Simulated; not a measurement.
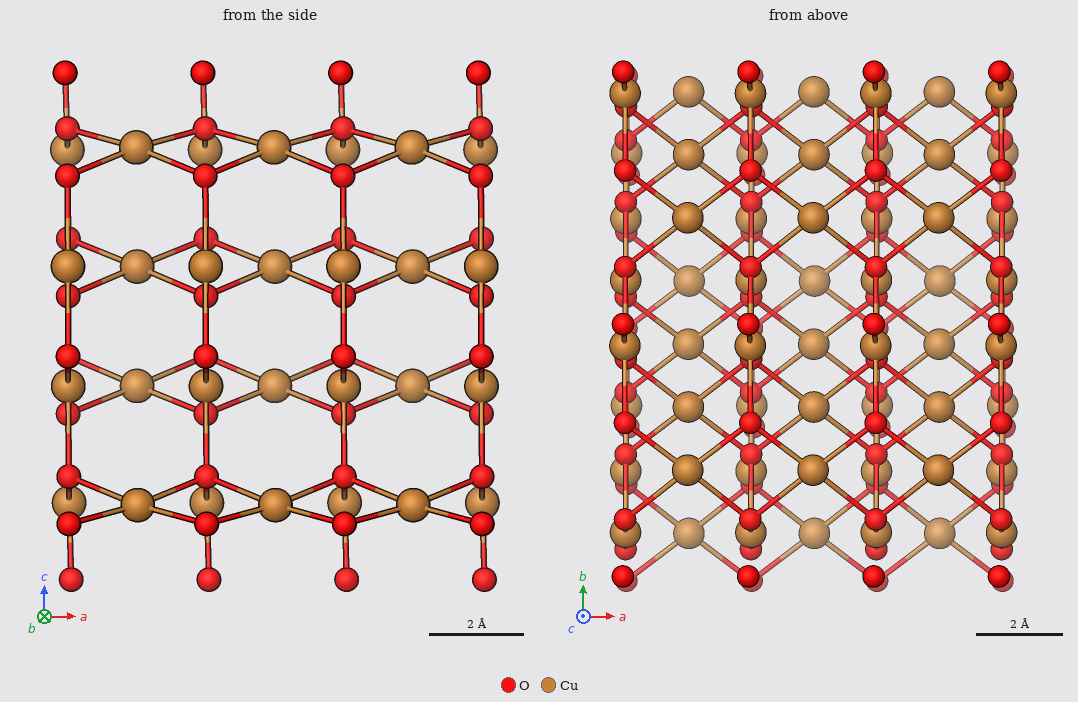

A ball-and-stick picture of a periodic slab, seen from the side and from above. The surface normal points up in side views; the vacuum is left out. 3×2 cells are drawn in the plane, with atoms at the edges repeated.

The cell holds 8 Cu, 10 O. The slab was cut from bulk CuO (C2/c).

### What is exposed at the top and at the bottom?

The top face ends in O, the bottom face in O. The two faces are alike.

### How thick is it?

About 11 Å from the lowest to the highest atom.

### What is the orientation of the surface?

(0 1 1).

It derives from a structure based on an entry of the Materials Project, from which, or from its relaxed cell, a slab was cut. The atoms were relaxed in a fixed cell with the program, DFT PBE, scalar-relativistic, plane waves, PAW.

Timing: the PBE relaxation behind this (18 atoms in its input) needed 35 min (wall time) on 2 threads of AMD EPYC (Zen 3), with a peak memory of 1.9 GiB. The host was shared, and the program was a development build.
